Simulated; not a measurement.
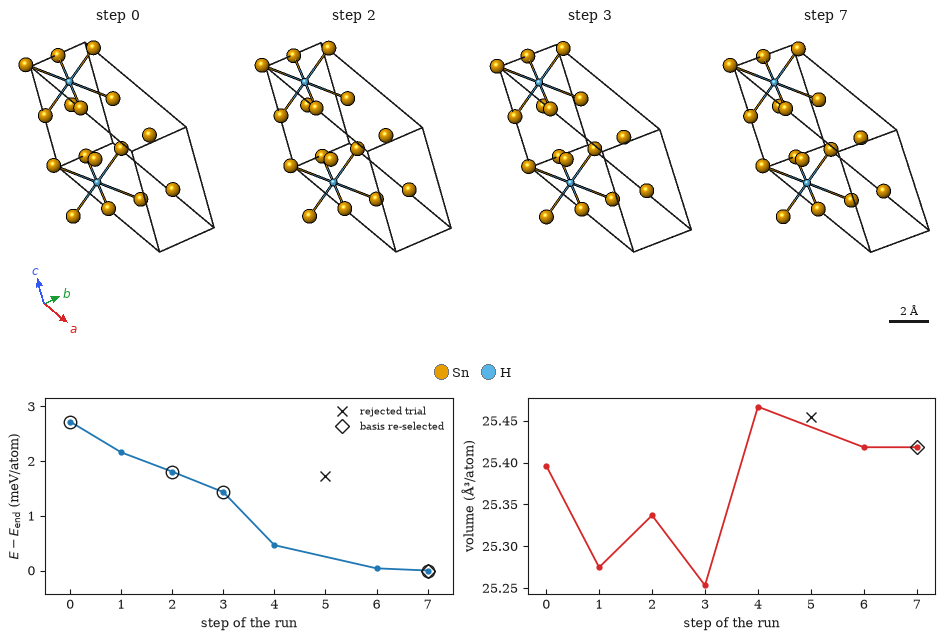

Frames of a relaxation of crystalline Sn8H (set up in I4/mmm), marked on the history of the run. Style: ball-and-stick. Shown: the cell of the calculation, slightly off an axis.

Case: 1 H put on empty site 1 of 8 host cells, relaxed.

All numbers below come from DFT PBE, scalar-relativistic, plane waves, PAW.

Input
```yaml
crystal:
  lattice:
    - [-3.4026520559, 3.4026520559, 4.9353664205]
    - [3.4026520559, -3.4026520559, 4.9353664205]
    - [3.4026520559, 3.4026520559, -4.9353664205]
  atoms:
    - { symbol: Sn, position: [-0.0297501877, -0.0297501877, 0.0] }
    - { symbol: Sn, position: [0.0091083026, 0.0091083026, 0.5182166051] }
    - { symbol: Sn, position: [0.0091083026, 0.4908916974, 0.0] }
    - { symbol: Sn, position: [0.0, 0.5, 0.5] }
    - { symbol: Sn, position: [0.4908916974, 0.0091083026, 0.0] }
    - { symbol: Sn, position: [0.5, 0.0, 0.5] }
    - { symbol: Sn, position: [0.5297501877, 0.5297501877, 0.0] }
    - { symbol: Sn, position: [0.4908916974, 0.4908916974, 0.4817833949] }
    - { symbol: H, position: [0.25, 0.25, 0.0] }
basis:
  ecutwfc: 420
kpoints:
  mp_grid: { grid: [6, 6, 6] }
hamiltonian:
  xc: pbe
scf:
  occupations: { method: gaussian, width: 0.1 }
output:
  forces: true
  stress: true
  eigenvalues: true
relax:
  adjacent_minimum: "off"
  f_tol: 0.025
  max_steps: 70
  cell: { stress_tol: 0.12 }
```

Run as
```bash
dft run input.yaml --threads 2 --pin off --max-ram 5120MiB --backend cpu --events-out ev --progress --plain --runs-dir out
```

What happens along the run?

The largest moves relative to the cell, 0.080 Å, are those of Sn1 and Sn7. Sn7 goes along [−1 −1 0]. H stays in place. The volume changes by +0.1 %, with a = b = c 6.893 → 6.987 Å (+1.4 %), α 120.8° → 123.1°, β 120.8° → 123.1°, γ 88.6° → 84.7°. Near-neighbour distances that change, for instance: Sn1–H9 2.761 → 2.809 Å, Sn2–H9 2.318 → 2.303 Å. The space group stays I4/mmm (No. 139). Over 5 accepted moves (7 points after the start) the energy falls by 2.7 meV per atom. The largest force component goes from 0.091 to 0.0052 eV/Å. Pressure: −0.10 GPa at the start and −0.01 GPa at the end. The line search rejected the trial step at point 5 of the run, counted from 0. The SCF was repeated once at an unchanged geometry on a basis and grid sized afresh for the cell, which shifted the energy by less than 0.05 meV per atom at most. Energy changes below include the shifts from bases selected anew. From step 0 to 2: Sn atoms move most (0.06 Å), volume −0.2 %, energy −0.9 meV per atom. From step 2 to 3: Sn atoms move most (0.13 Å), volume −0.3 %, energy −0.4 meV per atom. From step 3 to 7: Sn atoms move most (0.12 Å), volume +0.7 %, energy −1.4 meV per atom.

| step | E − E(0), meV/atom | largest force component, eV/Å | pressure, GPa | volume, Å³/atom | note |
| --- | --- | --- | --- | --- | --- |
| 0 | 0.00 | 0.0907 | -0.10 | 25.396 |  |
| 1 | -0.56 | 0.0290 | 0.13 | 25.275 |  |
| 2 | -0.92 | 0.0232 | 0.01 | 25.337 |  |
| 3 | -1.29 | 0.0856 | 0.22 | 25.253 |  |
| 4 | -2.26 | 0.0619 | -0.12 | 25.467 |  |
| 5 | -1.00 | 0.1175 | 0.06 | 25.454 | rejected |
| 6 | -2.68 | 0.0053 | -0.01 | 25.418 |  |
| 7 | -2.72 | 0.0052 | -0.01 | 25.418 | same geometry, new basis |

Time and hardware: the PBE cell relaxation behind this (9 atoms in its input) took 2.2 min of wall time on 2 threads of Arm Neoverse V1, with a peak memory of 0.75 GiB. The machine was shared with other jobs. The program was a development build.
